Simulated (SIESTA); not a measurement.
## Energy of Ga along an even scaling of the cell

System: Ga (1 atom in the cell).
Method: Kohn-Sham DFT of a periodic cell, PBEsol, PseudoDojo 0.4 standard, converted to PSML, no spin polarisation (SIESTA 5.4.2).

The 7 runs differ only in the geometry, by an even scaling of the cell at fixed fractional positions. The structure derives from a Materials Project entry.

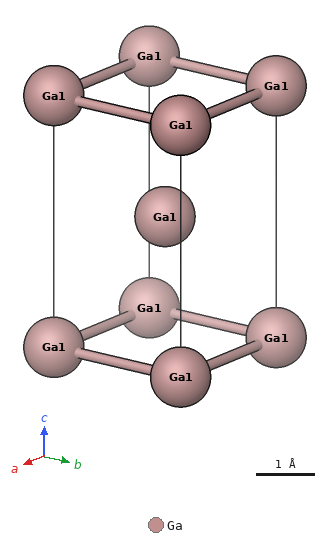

Figure 1. The structure of run 4 (ball-and-stick view of the cell 2 times as large as that of the calculation, set on its symmetry axes, seen at an oblique angle; atoms are numbered from 1 in the order of the input). An atom can appear more than once, as a periodic image.

### Input of run 4
```
SystemName                      Ga
SystemLabel                     Ga
NumberOfSpecies                 1
NumberOfAtoms                   1
%block ChemicalSpeciesLabel
  1  31 Ga
%endblock ChemicalSpeciesLabel

LatticeConstant                 1.0 Ang
%block LatticeVectors
    -1.3843987196     1.3843987196     2.3112238365
     1.3843987196    -1.3843987196     2.3112238365
     1.3843987196     1.3843987196    -2.3112238365
%endblock LatticeVectors
AtomicCoordinatesFormat         Fractional
%block AtomicCoordinatesAndAtomicSpecies
     0.0000000000     0.0000000000     0.0000000000  1  Ga
%endblock AtomicCoordinatesAndAtomicSpecies

%block kgrid.MonkhorstPack
   13   0   0  0.0
    0  13   0  0.0
    0   0  13  0.0
%endblock kgrid.MonkhorstPack
XC.Functional                   GGA
XC.Authors                      PBEsol
PAO.BasisSize                   DZP
PAO.EnergyShift                 0.003 Ry
Mesh.Cutoff                     800 Ry
OccupationFunction              FD
ElectronicTemperature           0.05 eV
MaxSCFIterations                120
SCF.MustConverge                false
SCF.Mixer.Method                Pulay
SCF.Mixer.Weight                0.25
SCF.Mixer.History               8
SCF.DM.Tolerance                5.0e-05
SCF.H.Tolerance                 1.0e-03 eV
WriteForces                     true
Charge.Mulliken                 end
%block PAO.Basis
  Ga 4
  n=4 0 2
    6.562 0.000
  n=4 1 2
    9.354 0.000
  n=3 2 2
    3.582 0.000
  n=4 2 1
    9.354
%endblock PAO.Basis
```

Command:
```bash
siesta < Ga.fdf > Ga.out 2>&1
```

Run 3 differs from it as follows:
```diff
-    -1.3843987196     1.3843987196     2.3112238365
-     1.3843987196    -1.3843987196     2.3112238365
-     1.3843987196     1.3843987196    -2.3112238365
+    -1.3751071731     1.3751071731     2.2957117997
+     1.3751071731    -1.3751071731     2.2957117997
+     1.3751071731     1.3751071731    -2.2957117997
```

### Results, with one run withheld

```csv
run,volume per atom (Å³),"free energy per atom, from the lowest run given (meV)",pressure (GPa)
1,16.655,14.96,4.55
2,17.010,6.44,3.11
3,17.364,?,?
4,17.718,0.00,−0.21
5,18.073,1.55,−1.16
6,18.427,5.94,−2.25
7,18.781,12.26,−3.40
```

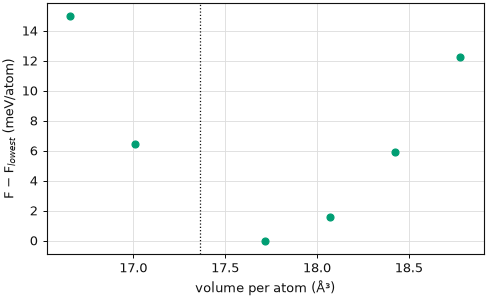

Figure 2. Free energy per atom of the runs given; the dotted line marks run 3.

Fit the runs given and predict run 3.

A cubic polynomial in V^(−2/3) (the Birch–Murnaghan form), fitted to the 6 runs given, misses them by at most 0.15 meV per atom. With x = V^(−2/3) − 0.14696 Å⁻², it reads F = 0.097108 − 184.37 x + 3.8772e+05 x² + 1.2529e+06 x³ (meV per atom). At run 3 it gives 1.54 meV per atom, and the run itself gives 1.07. The slope of the fit gives a pressure −dF/dV of 1.39 GPa there, and the run prints 1.30 GPa. The two needn't agree exactly: the fit is approximate, and the printed stress carries an error of its own. The fit has its minimum at 17.707 Å³ per atom, where V d²F/dV² gives 67.7 GPa. Cell shape and fractional positions are held, so this is the stiffness under even scaling; the relaxed bulk modulus wasn't computed.

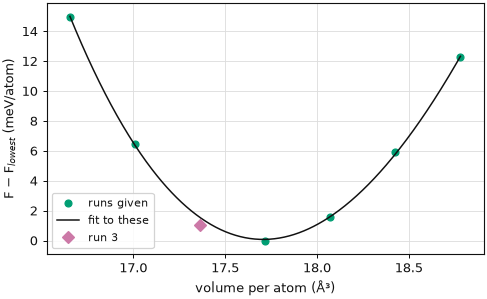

Figure 3. The fit and the withheld run.

### Some lines of the output (run 3)
```
[...]
outcell: Cell volume (Ang**3)        :     17.3640
stepf: Fermi-Dirac step function
siesta: Etot    =     -2077.264247
siesta: FreeEng =     -2077.267081
        iscf     Eharris(eV)        E_KS(eV)     FreeEng(eV)     dDmax    Ef(eV) dHmax(eV)
siesta: E_KS(eV) =            -2077.3443
siesta: E_KS - E_eggbox =     -2077.3443
siesta: Etot    =     -2077.344267
siesta: FreeEng =     -2077.347036
siesta:         Fermi =      -5.144747
siesta: Cell volume =         17.364027 Ang**3
    Orbital volume contribution        =           1.799601 eV
```

Notes: Points of doubt noted for this run: mulliken charges of long orbitals. With a small basis of atomic orbitals these values can differ much from converged plane-wave results.

Time and hardware: 7 timed runs behind this (PBEsol single point) took 60 to 79 s of wall time each (median 65 s), on one thread of Intel Xeon 6975P-C (Granite Rapids). Launch command of the longest: `siesta Ga.fdf > Ga.out 2>&1`. The hosts were shared with other jobs.
